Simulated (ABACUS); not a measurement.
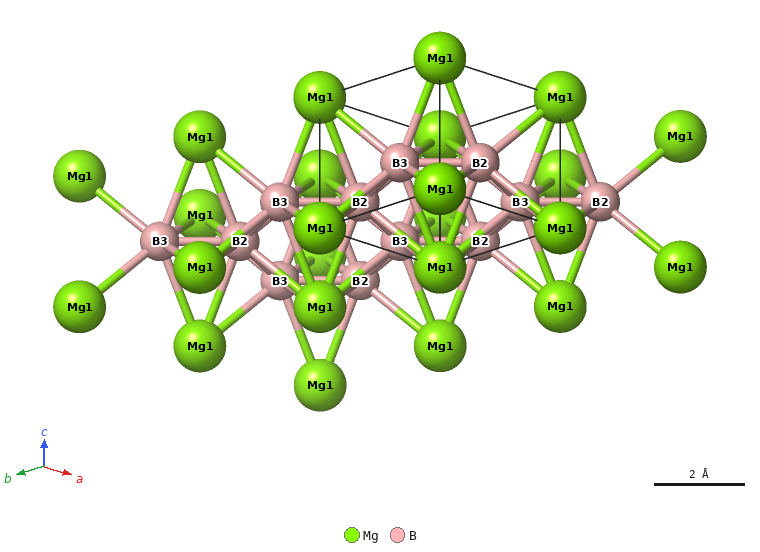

Figure 1. The structure as given in the input (ball-and-stick view of the cell of the calculation, repeated 2 × 3 × 1, seen at an oblique angle; atoms are numbered from 1 in the order of the input). An atom can appear more than once, as a periodic image. Near neighbours in the periodic cell (some may lie outside the picture): Mg has 12 B at 2.51 Å; B has 3 B at 1.78 Å and 6 Mg at 2.51 Å.

**Geometry relaxation of MgB2 (part 1 of 2)**

MgB2 (3 atoms in the cell), computed with Kohn-Sham DFT of a periodic cell, PBE, SPMS ONCV 1.0 PBE, no spin polarisation (ABACUS 3.10.1).

The structure derives from an entry of the Crystallography Open Database.

Log:
```
ABACUS v3.10.1

               Atomic-orbital Based Ab-initio Computation at UStc

 ------------------------------------------------------------------------------------

 READING GENERAL INFORMATION
                           global_out_dir = OUT.MgB2/
                           global_in_card = INPUT
                               pseudo_dir = ./
                              orbital_dir = ./
                                    DSIZE = 4
                                    GSIZE = 1

 READING UNITCELL INFORMATION
                                    ntype = 2
                  lattice constant (Bohr) = 1.88973
              lattice constant (Angstrom) = 1

 READING ATOM TYPE 1
                               atom label = Mg
                      L=0, number of zeta = 3
                      L=1, number of zeta = 2
                      L=2, number of zeta = 1
             number of atom for this type = 1

 READING ATOM TYPE 2
                               atom label = B
                      L=0, number of zeta = 2
                      L=1, number of zeta = 2
                      L=2, number of zeta = 1
             number of atom for this type = 2

                        TOTAL ATOM NUMBER = 3
DIRECT COORDINATES
    atom                   x                   y                   z     mag                  vx                  vy                  vz
taud_Mg1            0.0000000000        0.0000000000        0.0000000000  0.0000        0.0000000000        0.0000000000        0.0000000000
taud_B1            0.6666666667        0.3333333333        0.5000000000  0.0000        0.0000000000        0.0000000000        0.0000000000
taud_B2            0.3333333333        0.6666666667        0.5000000000  0.0000        0.0000000000        0.0000000000        0.0000000000

                          Volume (Bohr^3) = 195.481
                             Volume (A^3) = 28.9672

 Lattice vectors: (Cartesian coordinate: in unit of a_0)
             +3.08145                  +0                  +0
             -1.54073            +2.66861                  +0
                   +0                  +0            +3.52262
 Reciprocal vectors: (Cartesian coordinate: in unit of 2 pi/a_0)
            +0.324522           +0.187363                  -0
                   -0           +0.374726                  -0
                   +0                  -0            +0.28388
 The esolver type has been set to : ksdft_lcao

                PAO radial cut off (Bohr) = 7

 Read in pseudopotential file is 12_Mg_10_1.9_2.0_pbe_v1.0.upf
                     pseudopotential type = NC
          exchange-correlation functional = PBE
                 nonlocal core correction = 0
                        valence electrons = 10
                                     lmax = 1
                           number of zeta = 3
                     number of projectors = 4
                           L of projector = 0
                           L of projector = 0
                           L of projector = 1
                           L of projector = 1
                PAO radial cut off (Bohr) = 7

 Read in pseudopotential file is 05_B_3_1.5_1.7_pbe_n_v1.0.upf
                     pseudopotential type = NC
          exchange-correlation functional = PBE
                 nonlocal core correction = 1
                        valence electrons = 3
                                     lmax = 1
                           number of zeta = 2
                     number of projectors = 4
                           L of projector = 0
                           L of projector = 0
                           L of projector = 1
                           L of projector = 1
     initial pseudo atomic orbital number = 13

 SETUP THE ELECTRONS NUMBER
            electron number of element Mg = 10
      total electron number of element Mg = 10
             electron number of element B = 3
       total electron number of element B = 6
            AUTOSET number of electrons:  = 16
                           occupied bands = 8
                                   NLOCAL = 40
                                   NBANDS = 12
                                   NBANDS = 12
                                   NLOCAL = 40

%%%%%%%%%%%%%%%%%%%%%%%%%%%%%%%%%%%%%%%%%%%%%%%%%%%%%%%%%%%%%%%%%%%%%%%%%%%%%%%%%%%%%%%%%%%%%%%%%%%%%%%%%%
 Warning: the number of valence electrons in pseudopotential > 2 for Mg: [Ne] 3s2
 Pseudopotentials with additional electrons can yield (more) accurate outcomes, but may be less efficient.
 If you're confident that your chosen pseudopotential is appropriate, you can safely ignore this warning.
%%%%%%%%%%%%%%%%%%%%%%%%%%%%%%%%%%%%%%%%%%%%%%%%%%%%%%%%%%%%%%%%%%%%%%%%%%%%%%%%%%%%%%%%%%%%%%%%%%%%%%%%%%

 SETUP THE PLANE WAVE BASIS
 energy cutoff for charge/potential (unit:Ry) = 400
            fft grid for charge/potential = [ 40, 40, 45 ]
                        fft grid division = [ 5, 5, 3 ]
        big fft grid for charge/potential = [ 8, 8, 15 ]
                                     nbxx = 256
                                     nrxx = 19200

 SETUP PLANE WAVES FOR CHARGE/POTENTIAL
                    number of plane waves = 26473
                         number of sticks = 931

 PARALLEL PW FOR CHARGE/POTENTIAL
     PROC   COLUMNS(POT)             PW
        1            233           6619
        2            232           6618
        3            233           6619
        4            233           6617
 --------------- sum -------------------
        4            931          26473
                            number of |g| = 1218
                                  max |g| = 36.1806
                                  min |g| = 0.14042

----------- Double Check Mixing Parameters Begin ------------
mixing_type: broyden
mixing_beta: 0.7
mixing_gg0: 1
mixing_gg0_min: 0.1
mixing_ndim: 8
----------- Double Check Mixing Parameters End ------------

 LATTICE VECTORS: (CARTESIAN COORDINATE: IN UNIT OF A0)
             +3.08145                  +0                  +0
             -1.54073            +2.66861                  +0
                   +0                  +0            +3.52262
                       right hand lattice = 1
                                   NORM_A = 3.08145
                                   NORM_B = 3.08145
                                   NORM_C = 3.52262
                           ALPHA (DEGREE) = 90
                           BETA  (DEGREE) = 90
                           GAMMA (DEGREE) = 120

 The lattice vectors have been changed (STRU_SIMPLE.cif)

(for optimal symmetric configuration:)
                             BRAVAIS TYPE = 4
                     BRAVAIS LATTICE NAME = 04. Hexagonal cell
                                    ibrav = 4
                                    IBRAV = 4
                                  BRAVAIS = HEXAGONAL CELL
                       LATTICE CONSTANT A = 3.08145
                                C/A RATIO = 1.14317
Original cell was already a primitive cell.
                        ROTATION MATRICES = 24
              PURE POINT GROUP OPERATIONS = 24
                   SPACE GROUP OPERATIONS = 24
                                       C2 = 7
                                       C3 = 2
                                       C4 = 0
                                       C6 = 2
                                       S1 = 7
                                       S3 = 2
                                       S4 = 0
                                       S6 = 2
                              POINT GROUP = D_6h
                                       C2 = 7
                                       C3 = 2
                                       C4 = 0
                                       C6 = 2
                                       S1 = 7
                                       S3 = 2
                                       S4 = 0
                                       S6 = 2
               POINT GROUP IN SPACE GROUP = D_6h

 SETUP K-POINTS
                                    nspin = 1
                   Input type of k points = Monkhorst-Pack(Gamma)
                                   nkstot = 567
                       right hand lattice = 1
(for reciprocal lattice: )
                             BRAVAIS TYPE = 4
                     BRAVAIS LATTICE NAME = 04. Hexagonal cell
                                    ibrav = 4
                       right hand lattice = 1
(for k-lattice: )
                             BRAVAIS TYPE = 4
                     BRAVAIS LATTICE NAME = 04. Hexagonal cell
                                    ibrav = 4
                       right hand lattice = 1
                        ROTATION MATRICES = 24
                               nkstot_ibz = 48
K-POINTS REDUCTION ACCORDING TO SYMMETRY
     IBZ    DIRECT_X    DIRECT_Y    DIRECT_Z  WEIGHT  ibz2bz
       1  0.00000000  0.00000000  0.00000000  0.0018       0
       2 -0.11111111  0.11111111  0.00000000  0.0106       1
       3 -0.22222222  0.22222222  0.00000000  0.0106       2
       4 -0.33333333  0.33333333  0.00000000  0.0106       3
       5 -0.44444444  0.44444444  0.00000000  0.0106       4
       6 -0.11111111  0.22222222  0.00000000  0.0106      10
       7 -0.22222222  0.33333333  0.00000000  0.0212      11
       8 -0.33333333  0.44444444  0.00000000  0.0212      12
       9  0.44444444  0.44444444  0.00000000  0.0106      13
      10 -0.22222222  0.44444444  0.00000000  0.0106      20
      11  0.44444444  0.33333333  0.00000000  0.0212      21
      12  0.33333333  0.33333333  0.00000000  0.0035      30
      13  0.00000000  0.00000000  0.14285714  0.0035      81
      14 -0.11111111  0.11111111  0.14285714  0.0212      82
      15 -0.22222222  0.22222222  0.14285714  0.0212      83
      16 -0.33333333  0.33333333  0.14285714  0.0212      84
      17 -0.44444444  0.44444444  0.14285714  0.0212      85
      18 -0.11111111  0.22222222  0.14285714  0.0212      91
      19 -0.22222222  0.33333333  0.14285714  0.0423      92
      20 -0.33333333  0.44444444  0.14285714  0.0423      93
      21  0.44444444  0.44444444  0.14285714  0.0212      94
      22 -0.22222222  0.44444444  0.14285714  0.0212     101
      23  0.44444444  0.33333333  0.14285714  0.0423     102
      24  0.33333333  0.33333333  0.14285714  0.0071     111
      25  0.00000000  0.00000000  0.28571429  0.0035     162
      26 -0.11111111  0.11111111  0.28571429  0.0212     163
      27 -0.22222222  0.22222222  0.28571429  0.0212     164
      28 -0.33333333  0.33333333  0.28571429  0.0212     165
      29 -0.44444444  0.44444444  0.28571429  0.0212     166
      30 -0.11111111  0.22222222  0.28571429  0.0212     172
[... 18 further k points ...]

                               nkstot now = 48
[... K-POINTS DIRECT COORDINATES: 48 rows ...]

           k-point number in this process = 48
       minimum distributed K point number = 48
[... stars of the k points ...]

[... K-POINTS CARTESIAN COORDINATES: 48 rows ...]

[... K-POINTS DIRECT COORDINATES: 48 rows ...]

 SETUP PLANE WAVES FOR WAVE FUNCTIONS
     energy cutoff for wavefunc (unit:Ry) = 100
              fft grid for wave functions = [ 40, 40, 45 ]
                    number of plane waves = 4517
                         number of sticks = 283

 PARALLEL PW FOR WAVE FUNCTIONS
     PROC   COLUMNS(POT)             PW
        1             71           1131
        2             71           1131
        3             71           1129
        4             70           1126
 --------------- sum -------------------
        4            283           4517

 SET NONLOCAL PSEUDOPOTENTIAL PROJECTORS
 SET NONLOCAL PSEUDOPOTENTIAL PROJECTORS
 max number of nonlocal projetors among all species is 4

 -------------------------------------------
 SELF-CONSISTENT
 -------------------------------------------

 SETUP SEARCHING RADIUS FOR PROGRAM TO SEARCH ADJACENT ATOMS
                  longest orb rcut (Bohr) = 8
   longest nonlocal projector rcut (Bohr) = 2.02
                     search radius (Bohr) = 20
              searching radius is (Bohr)) = 20
         searching radius unit is (Bohr)) = 1.89
                         PeriodicBoundary = 1
                        Radius(unit:lat0) = 10.6
                                   glayer = [ 5, 5, 5 ]
                             glayer_minus = [ 4, 4, 4 ]

Find the coordinate range of the input atom(unit:lat0).
                                  min_tau = [ -18.5, -10.7, -14.1 ]
                                  max_tau = [ 20, 12.5, 15.9 ]
                                BoxNumber = [ 9, 9, 9 ]

 SETUP EXTENDED REAL SPACE GRID FOR GRID INTEGRATION
                          real space grid = [ 40, 40, 45 ]
                 big cell numbers in grid = [ 8, 8, 15 ]
             meshcell numbers in big cell = [ 5, 5, 3 ]
                        extended fft grid = [ 13, 13, 19 ]
                dimension of extened grid = [ 35, 35, 54 ]
                            UnitCellTotal = 125
              Atom number in sub-FFT-grid = 3
    Local orbitals number in sub-FFT-grid = 40
                                ParaV.nnr = 35512
                                 init_chg = atomic

 LCAO ALGORITHM --------------- ION=   1  ELEC=   1--------------------------------

 Density error is 0.119075035014
----------------------------------------------------------
     Energy           Rydberg                 eV
----------------------------------------------------------
 E_KohnSham     -123.7605140013      -1683.8481778267
 E_Harris       -125.9732709758      -1713.9542809687
 E_Fermi        0.6268233505         8.5283692066
----------------------------------------------------------

 LCAO ALGORITHM --------------- ION=   1  ELEC=   2--------------------------------

 Density error is 0.0222883443054
----------------------------------------------------------
     Energy           Rydberg                 eV
----------------------------------------------------------
 E_KohnSham     -123.8220480829      -1684.6853919574
 E_Harris       -123.9140650589      -1685.9373471440
 E_Fermi        0.7083046035         9.6369785274
----------------------------------------------------------

 LCAO ALGORITHM --------------- ION=   1  ELEC=   3--------------------------------

 Density error is 0.00782279448954
----------------------------------------------------------
     Energy           Rydberg                 eV
----------------------------------------------------------
 E_KohnSham     -123.8221225861      -1684.6864056256
 E_Harris       -123.8867002423      -1685.5650297135
 E_Fermi        0.7036849248         9.5741245745
----------------------------------------------------------

 LCAO ALGORITHM --------------- ION=   1  ELEC=   4--------------------------------

 Density error is 0.000280603003907
----------------------------------------------------------
     Energy           Rydberg                 eV
----------------------------------------------------------
 E_KohnSham     -123.8221269945      -1684.6864656044
 E_Harris       -123.8187666347      -1684.6407455643
 E_Fermi        0.7037983533         9.5756678478
----------------------------------------------------------

 LCAO ALGORITHM --------------- ION=   1  ELEC=   5--------------------------------

 Density error is 7.48320033046e-05
----------------------------------------------------------
     Energy           Rydberg                 eV
----------------------------------------------------------
 E_KohnSham     -123.8221273880      -1684.6864709590
 E_Harris       -123.8234188035      -1684.7040415684
 E_Fermi        0.7035557715         9.5723673526
----------------------------------------------------------

 LCAO ALGORITHM --------------- ION=   1  ELEC=   6--------------------------------

 Density error is 5.28377089581e-06
----------------------------------------------------------
     Energy           Rydberg                 eV
----------------------------------------------------------
 E_KohnSham     -123.8221274073      -1684.6864712206
 E_Harris       -123.8221904300      -1684.6873286888
 E_Fermi        0.7036010706         9.5729836787
----------------------------------------------------------
```
